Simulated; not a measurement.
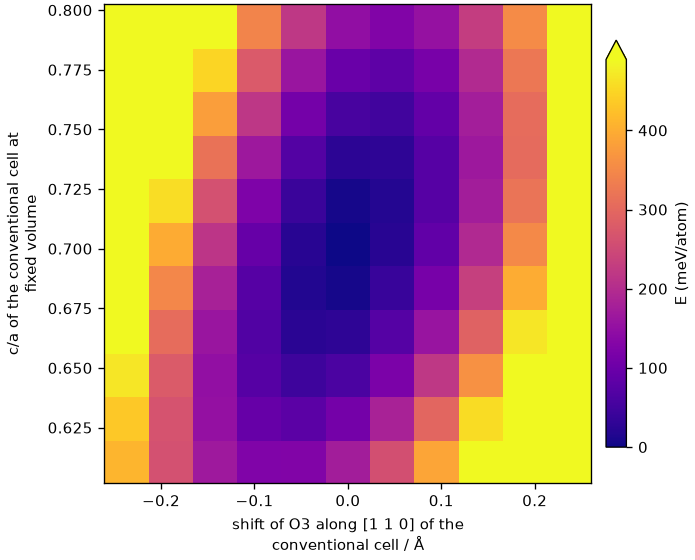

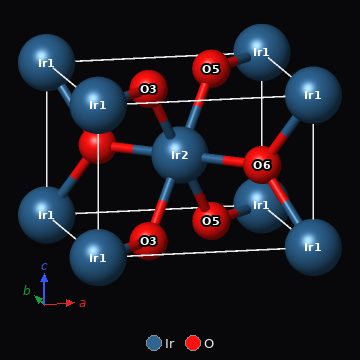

Energy landscape of IrO2 (P4_2/mnm, No. 136; 6 atoms in the cell). The energy is mapped over a free internal coordinate and the cell. Coordinates scanned: (1) shift of O3 along [1 1 0] of the conventional cell, Cartesian (0.71 0.71 0), its symmetry partners moved as symmetry demands (measured in the relaxed cell); (2) c/a of the conventional cell at fixed volume. Nothing is relaxed (all other coordinates fixed). The scan uses an 11 × 11 grid. Points are written as (first, second). Energies: meV/atom, counted from the lowest grid point. The runs have no spin polarisation; a magnetic state may lie lower. Level of theory: DFT PBE, scalar-relativistic, plane waves, PAW. Settings: cutoff 520 eV, k-mesh 10×10×12 in the order of the run's cell vectors, gaussian smearing 0.15 eV, no spin polarisation.

In the figure: one coloured cell a grid point, one colour for all values above the top of the scale. The second picture is the structure at the lowest point

Question: Where are the wells?

Answer: The lowest grid point is at (0.000 Å, 0.702). No other kind of well shows on this grid. The highest grid point, (0.237 Å, 0.611), lies 1067 meV/atom above the lowest. Round the minimum the valley is somewhat tilted: raising the first coordinate shifts the best value of the second coordinate upwards (coupling k₁₂/√(k₁₁k₂₂) about −0.5).

The input of one point:

```yaml
crystal:
  lattice:
    - [4.5290065512, 0.0, 0.0]
    - [0.0, 4.5290065512, 0.0]
    - [0.0, 0.0, 3.1799569571]
  atoms:
    - { symbol: Ir, position: [0.0, 0.0, 0.0] }
    - { symbol: Ir, position: [0.5, 0.5, 0.5] }
    - { symbol: O, position: [0.3084207551, 0.3084207551, 0.0] }
    - { symbol: O, position: [0.1915792449, 0.8084207551, 0.5] }
    - { symbol: O, position: [0.6915792449, 0.6915792449, 0.0] }
    - { symbol: O, position: [0.8084207551, 0.1915792449, 0.5] }
basis:
  ecutwfc: 520.0
kpoints:
  mp_grid: { grid: [10, 10, 12] }
hamiltonian:
  xc: pbe
  pseudopotentials: { kind: paw, paw: { folder: soft_1 } }
scf:
  occupations: { method: gaussian, width: 0.15 }
output:
  forces: true
  stress: true
  eigenvalues: true
```

The whole map (121 points run) took 18 min on 4 threads of Intel(R) Xeon(R) Platinum 8259CL CPU @ 2.50GHz (Skylake/Cascade Lake), with other jobs on the host.
